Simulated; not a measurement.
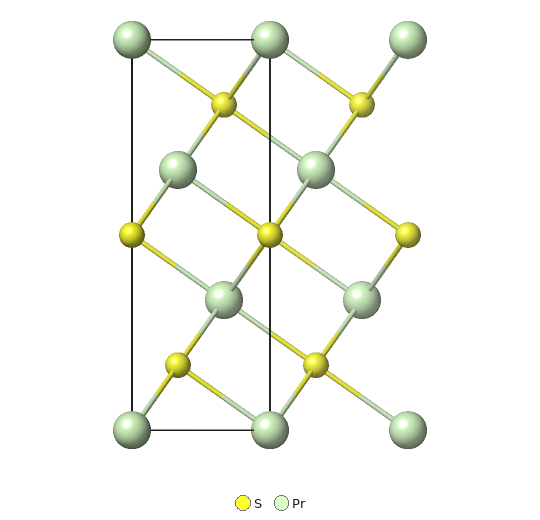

Projection along an edge of the hexagonal mesh, stacking direction [111] upwards. Every atom sits on one of the three columns of the mesh; call them A, B, C in the order in which they first turn up. The box is the hexagonal cell of the face-centred cubic lattice. The sequence starts with the first layer at or above the cell's origin.

PrS (space group Fm-3m, No. 225): the input geometry of an electronic-structure calculation (not necessarily at equilibrium).

Q: Read off the stacking sequence over one period.

A: Pr(A) – S(B) – Pr(C) – S(A) – Pr(B) – S(C) (six layers in 9.95 Å).

Q: How are the S layers alone stacked?

A: S layers alone: BAC, the cubic close-packed type.

Q: Which positions between or in the S layers do the other atoms fill?

A: Pr: three octahedral sites (per hexagonal cell).

Time and hardware: the calculation behind this (2 atoms in its input) needed 1.5 s of wall time on 2 threads (processor not recorded). The program was a development build.
